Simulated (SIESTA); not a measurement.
# Energy of TiAl along an even scaling of the cell

System: TiAl (P-6m2, 2 atoms in the cell).
Method: Kohn-Sham DFT of a periodic cell, PBEsol, PseudoDojo 0.4 standard, converted to PSML, no spin polarisation (SIESTA 5.4.2).

The 7 runs differ only in the geometry, by an even scaling of the cell at fixed fractional positions. The structure derives from a Materials Project entry.

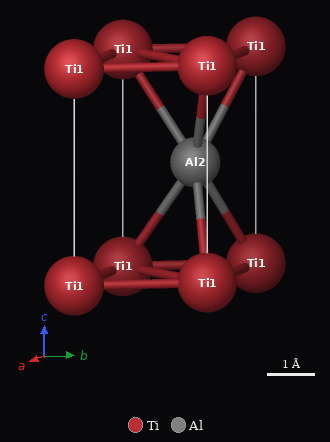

Figure 1. The structure of run 4 (ball-and-stick view of the cell of the calculation, seen at an oblique angle; atoms are numbered from 1 in the order of the input). An atom can appear more than once, as a periodic image.

### Input of run 4
```
SystemName                      TiAl
SystemLabel                     TiAl
NumberOfSpecies                 2
NumberOfAtoms                   2
%block ChemicalSpeciesLabel
  1  22 Ti
  2  13 Al
%endblock ChemicalSpeciesLabel

LatticeConstant                 1.0 Ang
%block LatticeVectors
     2.8672622327     0.0000000000     0.0000000000
    -1.4336311163     2.4831219328     0.0000000000
     0.0000000000     0.0000000000     4.6780830000
%endblock LatticeVectors
AtomicCoordinatesFormat         Fractional
%block AtomicCoordinatesAndAtomicSpecies
     0.0000000000     0.0000000000     0.0000000000  1  Ti
     0.3333333333     0.6666666667     0.5000000000  2  Al
%endblock AtomicCoordinatesAndAtomicSpecies

%block kgrid.MonkhorstPack
   11   0   0  0.0
    0  11   0  0.0
    0   0   6  0.0
%endblock kgrid.MonkhorstPack
XC.Functional                   GGA
XC.Authors                      PBEsol
PAO.BasisSize                   DZP
PAO.EnergyShift                 0.003 Ry
Mesh.Cutoff                     800 Ry
OccupationFunction              FD
ElectronicTemperature           0.05 eV
MaxSCFIterations                120
SCF.MustConverge                false
SCF.Mixer.Method                Pulay
SCF.Mixer.Weight                0.25
SCF.Mixer.History               8
SCF.DM.Tolerance                5.0e-05
SCF.H.Tolerance                 1.0e-03 eV
WriteForces                     true
Charge.Mulliken                 end
%block PAO.Basis
  Ti 5
  n=3 0 2
    3.151 0.000
  n=4 0 2
    8.703 0.000
  n=3 1 2
    3.568 0.000
  n=4 1 1
    8.703
  n=3 2 2
    6.267 0.000
%endblock PAO.Basis
```

Command:
```bash
siesta < TiAl.fdf > TiAl.out 2>&1
```

Run 6 differs from it as follows:
```diff
-     2.8672622327     0.0000000000     0.0000000000
-    -1.4336311163     2.4831219328     0.0000000000
-     0.0000000000     0.0000000000     4.6780830000
+     2.9049936943     0.0000000000     0.0000000000
+    -1.4524968471     2.5157983370     0.0000000000
+     0.0000000000     0.0000000000     4.7396437833
```

### Results, with one run withheld

| run | volume per atom (Å³) | free energy per atom, from the lowest run given (meV) | pressure (GPa) |
| --- | --- | --- | --- |
| 1 | 15.654 | 9.25 | 4.88 |
| 2 | 15.987 | 1.97 | 2.17 |
| 3 | 16.320 | 0.00 | −0.21 |
| 4 | 16.653 | 2.77 | −2.40 |
| 5 | 16.986 | 9.95 | −4.45 |
| 6 | 17.320 | ? | ? |
| 7 | 17.653 | 35.83 | −7.86 |

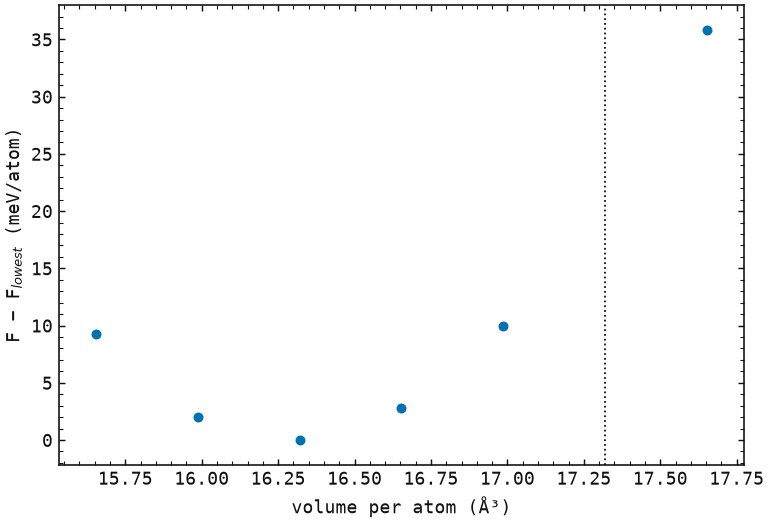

Figure 2. Free energy per atom of the runs given; the dotted line marks run 6.

Estimate the energy of run 6 from the others.

A cubic polynomial in V^(−2/3) (the Birch–Murnaghan form), fitted to the 6 runs given, misses them by at most 0.02 meV per atom. With x = V^(−2/3) − 0.15416 Å⁻², it reads F = 1.1328 − 1589.8 x + 5.397e+05 x² − 5.3272e+05 x³ (meV per atom). At run 6 it gives 21.10 meV per atom, and the run itself gives 21.11. The slope of the fit gives a pressure −dF/dV of −6.25 GPa there, and the run prints −6.26 GPa. The fit has its minimum at 16.287 Å³ per atom, where V d²F/dV² gives 114 GPa. Cell shape and fractional positions are held, so this is the stiffness under even scaling; the relaxed bulk modulus wasn't computed.

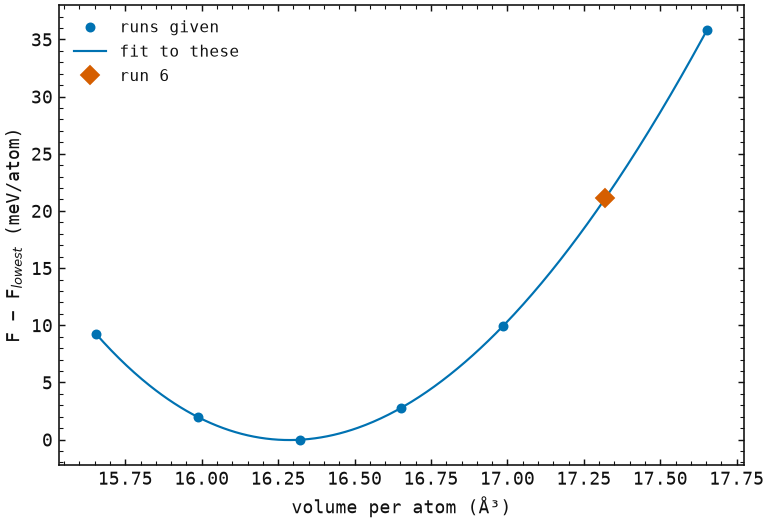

Figure 3. The fit and the withheld run.

### Some lines of the output (run 6)
```
[...]
outcell: Cell volume (Ang**3)        :     34.6391
stepf: Fermi-Dirac step function
siesta: Etot    =     -1676.211109
siesta: FreeEng =     -1676.230921
        iscf     Eharris(eV)        E_KS(eV)     FreeEng(eV)     dDmax    Ef(eV) dHmax(eV)
siesta: E_KS(eV) =            -1676.9855
siesta: E_KS - E_eggbox =     -1676.9855
siesta: Etot    =     -1676.985512
siesta: FreeEng =     -1677.009856
siesta:         Fermi =      -6.927388
siesta: Cell volume =         34.639110 Ang**3
    Orbital volume contribution        =           3.331141 eV
```

Notes: Points of doubt noted for this run: mulliken charges mean little with such far-reaching orbitals. With a small basis of atomic orbitals these values can differ much from converged plane-wave results.

Timing: 7 timed runs behind this (PBEsol single point; inputs of 2 atoms) took 2.2 to 2.5 min of wall time each (median 2.3 min), on one thread of Arm Neoverse V1. Launch command of the longest: `siesta TiAl.fdf > TiAl.out 2>&1`. The hosts were shared with other jobs, which can slow a run.
